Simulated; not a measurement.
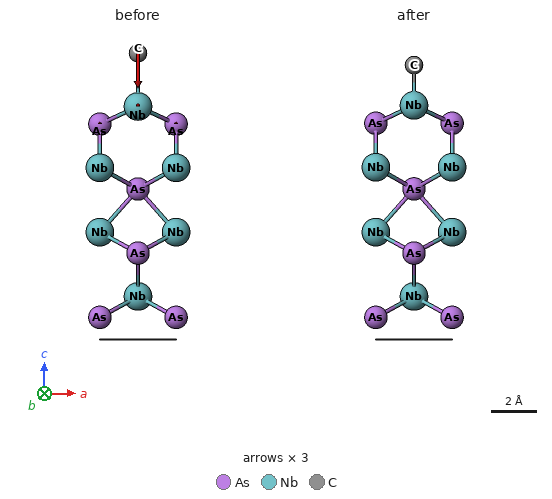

The structure of a slab of composition Nb4As4C (cut from the I4_1md phase) before (left) and after (right) a constrained relaxation, at one scale. The red arrows give the displacements, 3 times their true length.

The picture is a ball-and-stick view of the 1 × 2 repeat of the cell, outlined in the plane, without the vacuum, seen along the b axis.

Case: C put at a top Nb site. The slab is the (0 0 1) face of NbAs with C on it. 4 atoms are held fixed.

Method: DFT PBEsol, scalar-relativistic, plane waves, PAW. Settings: plane-wave cutoff 420 eV; k-point mesh 8 × 8 × 1; occupations gaussian; smearing width 0.1 eV; no spin polarisation; dipole correction; atoms relaxed in a fixed cell; force threshold 0.03 eV/Å; at most 70 steps.

**What changed between the two?**

The C atom moves most: 0.54 Å along the normal (−c). Largest moves by element: C 0.54 Å, Nb 0.05 Å, As 0.04 Å. The cell doesn't change. Some distances before and after: C–Nb 2.400 → 1.814 Å, Nb–Nb 3.260 → 3.282 Å, As–Nb 2.615 → 2.625 Å. The energy falls by 1.570 eV per cell of the calculation in 5 geometry steps. The largest force component goes from 3.8 to 0.011 eV/Å.

Limits of the set-up: the periodic images lie only 3.4 Å apart, so the values are limited by the cell's size.

Time and hardware: the PBEsol relaxation behind this (9 atoms in its input) took 2.6 min (wall time) on 2 threads of Arm Neoverse V2, with a peak memory of 0.84 GiB. Launch command: `dft run input.yaml --threads 2 --pin off --max-ram 5120MiB --backend cpu --events-out ev --progress --plain --runs-dir out`. The host was shared, and the program was a development build.
